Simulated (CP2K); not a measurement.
# CsPbCl3: 6 runs along one coordinate

System: CsPbCl3 (Pm-3m, 5 atoms in the cell).
Method: Kohn-Sham DFT of a periodic cell, LDA, GTH-PADE with UZH-TZVP basis, no spin polarisation (CP2K 2026.2).

The 6 runs differ only in the geometry, by an even scaling of the cell at fixed fractional positions. The structure derives from an entry of the Crystallography Open Database.

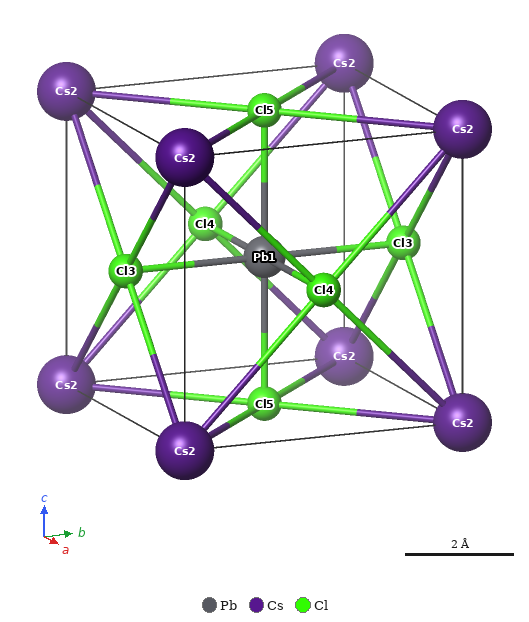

Figure 1. The structure of run 4 (ball-and-stick view of the cell of the calculation, seen slightly off an axis; atoms are numbered from 1 in the order of the input).

## Input of run 4
```
&GLOBAL
  PROJECT cspbcl3_eos
  RUN_TYPE ENERGY_FORCE
  PRINT_LEVEL LOW
&END GLOBAL
&FORCE_EVAL
  METHOD QS
  STRESS_TENSOR ANALYTICAL
  &DFT
    BASIS_SET_FILE_NAME BASIS_MOLOPT_UZH
    POTENTIAL_FILE_NAME GTH_POTENTIALS
    WFN_RESTART_FILE_NAME previous-RESTART.kp
    &MGRID
      CUTOFF 450
      REL_CUTOFF 60
      NGRIDS 5
    &END MGRID
    &QS
      METHOD GPW
      EPS_DEFAULT 1.0E-10
    &END QS
    &KPOINTS
      SCHEME MONKHORST-PACK 5 5 5
      GAMMA_CENTERED T
      SYMMETRY T
      SYMMETRY_BACKEND SPGLIB
    &END KPOINTS
    &SCF
      SCF_GUESS RESTART
      EPS_SCF 1.0E-6
      MAX_SCF 100
      ADDED_MOS 16
      CHOLESKY OFF
      EPS_EIGVAL 1.0E-7
      &DIAGONALIZATION ON
        ALGORITHM STANDARD
      &END DIAGONALIZATION
      &MIXING ON
        METHOD BROYDEN_MIXING
        ALPHA 0.4
        BETA 1.5
        NBUFFER 8
      &END MIXING
      &SMEAR ON
        METHOD FERMI_DIRAC
        ELECTRONIC_TEMPERATURE [K] 116.045
      &END SMEAR
    &END SCF
    &XC
      &XC_FUNCTIONAL
        &LDA_X
        &END LDA_X
        &LDA_C_PW
        &END LDA_C_PW
      &END XC_FUNCTIONAL
    &END XC
    &PRINT
      &KPOINTS ON
      &END KPOINTS
      &MULLIKEN ON
      &END MULLIKEN
      &MO ON
        ENERGIES T
        OCCUPATION_NUMBERS T
        &EACH
          QS_SCF 0
        &END EACH
        ADD_LAST NUMERIC
      &END MO
    &END PRINT
  &END DFT
  &SUBSYS
    &CELL
      A 5.6421202871 0.0000000000 0.0000000000
      B 0.0000000000 5.6421202871 0.0000000000
      C 0.0000000000 0.0000000000 5.6421202871
      PERIODIC XYZ
    &END CELL
    &COORD
      SCALED
      Pb  0.5000000000 0.5000000000 0.5000000000
      Cs  0.0000000000 0.0000000000 0.0000000000
      Cl  0.5000000000 0.0000000000 0.5000000000
      Cl  0.0000000000 0.5000000000 0.5000000000
      Cl  0.5000000000 0.5000000000 0.0000000000
    &END COORD
    &KIND Pb
      BASIS_SET TZVP-MOLOPT-PBE-GTH-q4
      POTENTIAL GTH-PADE-q4
    &END KIND
    &KIND Cs
      BASIS_SET TZVP-MOLOPT-PBE-GTH-q9
      POTENTIAL GTH-PADE-q9
    &END KIND
    &KIND Cl
      BASIS_SET TZVP-MOLOPT-PBE-GTH-q7
      POTENTIAL GTH-PADE-q7
    &END KIND
    &PRINT
      &ATOMIC_COORDINATES ON
      &END ATOMIC_COORDINATES
      &CELL ON
      &END CELL
    &END PRINT
  &END SUBSYS
  &PRINT
    &FORCES ON
    &END FORCES
    &STRESS_TENSOR ON
    &END STRESS_TENSOR
  &END PRINT
&END FORCE_EVAL
```

Command:
```bash
OMP_NUM_THREADS=1 mpirun -n 4 cp2k.psmp -i cspbcl3_eos.inp -o cspbcl3_eos.out
```

Run 5 differs from it as follows:
```diff
-      A 5.6421202871 0.0000000000 0.0000000000
-      B 0.0000000000 5.6421202871 0.0000000000
-      C 0.0000000000 0.0000000000 5.6421202871
+      A 5.6787584584 0.0000000000 0.0000000000
+      B 0.0000000000 5.6787584584 0.0000000000
+      C 0.0000000000 0.0000000000 5.6787584584
```

## Results, with one run withheld

```tsv
run	volume per atom (Å³)	free energy per atom, from the lowest run given (meV)	pressure (GPa)	gap on the mesh (eV)
1	33.104	0.00	0.11	2.63
2	33.809	0.84	−0.48	2.67
3	34.513	4.13	−1.01	2.71
4	35.922	17.00	−1.89	2.79
5	36.626	?	?	?
6	37.330	36.73	−2.57	2.85
```

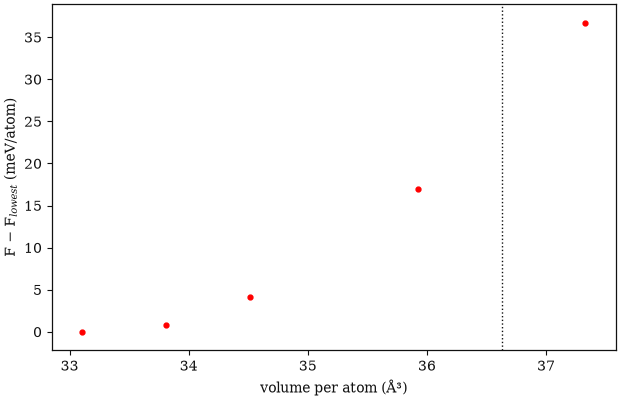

Figure 2. Free energy per atom of the runs given; the dotted line marks run 5.

What should run 5 give?

A cubic polynomial in V^(−2/3) (the Birch–Murnaghan form), fitted to the 5 runs given, misses them by under 0.01 meV per atom. With x = V^(−2/3) − 0.09367 Å⁻², it reads F = 6.7382 − 4382.6 x + 7.005e+05 x² + 2.4441e+06 x³ (meV per atom). At run 5 it gives 26.11 meV per atom, and the run itself gives 26.11. The slope of the fit gives a pressure −dF/dV of −2.25 GPa there, and the run prints −2.25 GPa. The fit has its minimum at 33.230 Å³ per atom, where V d²F/dV² gives 29 GPa: the bulk modulus at this level, since symmetry fixes the shape and the positions. The gap on the mesh goes, without turning, from 2.63 eV in run 1 to 2.85 eV in run 6; run 5 has 2.82 eV. These are gaps of this functional on this mesh, which can miss the band edges; they aren't the measured gap.

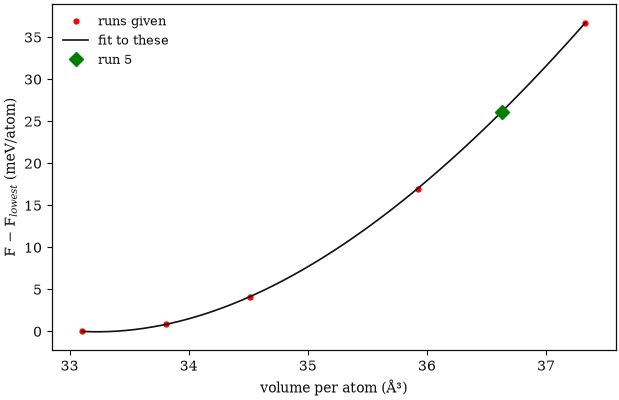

Figure 3. The fit and the withheld run.

## Some lines of the output (run 5)
```
[...]
 CELL| Volume [angstrom^3]:                                           183.130293
 CELL_REF| Volume [angstrom^3]:                                       183.130293
                        Smear method:                                FERMI_DIRAC
  Step     Update method      Time    Convergence         Total energy    Change
  Fermi energy:                                                 0.04840099131124
  Total energy:                                               -69.07987085087848
  Total energy (extrapolated to T->0):                        -69.07987085087848
 MO| E(Fermi):            0.048401 a.u.          1.317058 eV
 MO| Band gap:            0.103742 a.u.          2.822960 eV
 MO| Band gap:            0.130918 a.u.          3.562466 eV
 MO| Band gap:            0.141045 a.u.          3.838038 eV
 MO| Band gap:            0.160175 a.u.          4.358572 eV
 MO| Band gap:            0.169489 a.u.          4.612023 eV
```

Notes: Spin–orbit coupling is left out, which matters for Pb.

Run times: 6 timed runs behind this (LDA single point; inputs of 5 atoms) took 5.1 to 9.5 s of wall time each (median 6.7 s), on 4 MPI ranks of Arm Neoverse V2. The hosts were shared, so the times are rough.
